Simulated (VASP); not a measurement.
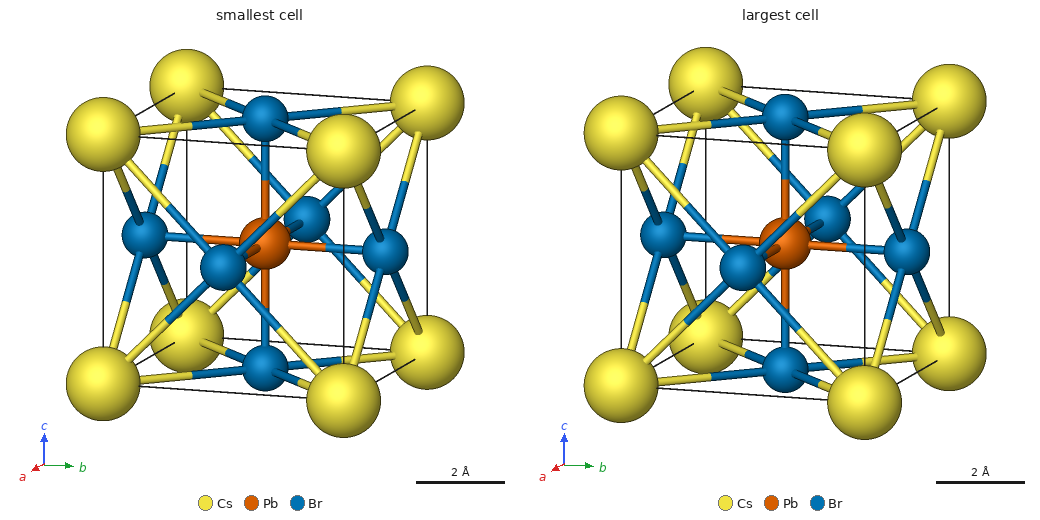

CsPbBr3, cubic perovskite, space group Pm-3m (No. 221), relaxed (cell and atoms, zero pressure) with five choices of dispersion term on top of PBEsol; the smallest and the largest of the relaxed conventional cells are drawn to one scale (sticks follow a distance rule). The start was a structure as deposited in the Crystallography Open Database. Other forms of this composition are known.

Alike in all runs: VASP 6.6.1; functional PBEsol; VASP's PAW PBE potentials, release 64 (Pb_d, Cs_sv, Br); cutoff 600 eV; k mesh 4 × 4 × 4 on the run's cell of 5 atoms; occupations fermi-dirac, width 0.05 eV; no spin polarisation; no spin-orbit coupling.

| level | volume (Å³/atom) | a (Å) | gap (eV) |
| --- | --- | --- | --- |
| D4 | 39.87 | 5.842 | 1.36 |
| D3(BJ) | 39.21 | 5.809 | 1.28 |
| D3 | 39.54 | 5.826 | 1.32 |
| none | ? | ? | ? |
| rVV10 | 40.20 | 5.858 | 1.38 |

Q: Fill in the row of none.

A: Volume 40.72 Å³/atom; a 5.883 Å; gap 1.45 eV. That is the largest volume of all.

Q: Order the levels by the relaxed volume, smallest first.

A: D3(BJ) (39.21 Å³/atom), D3 (39.54 Å³/atom), D4 (39.87 Å³/atom), rVV10 (40.20 Å³/atom), none (40.72 Å³/atom). Rows within a few tenths of a per cent can't be told apart.

Gaps are the least found on the k-mesh, which can miss the band edges.

Caveat: the potentials were made with another functional, which shifts all volumes alike; spin-orbit coupling is left out, which shifts the gaps of compounds of heavy elements.

Timing: 5 timed runs behind this (inputs of 5 atoms) needed 3 to 6.7 min of wall time each (median 3.1 min), on one MPI rank of AMD EPYC 7R43 (Zen 3). Among them: PBEsol+D4 cell relaxation, 3 min; PBEsol cell relaxation, 3.1 min; PBEsol+D3 cell relaxation, 3.1 min; PBEsol+D3(BJ) cell relaxation, 3.3 min. Launch command: `mpirun -np 1 vasp_std > vasp.out`. This isn't a like-for-like benchmark. The hosts were shared with other jobs, which can slow a run.
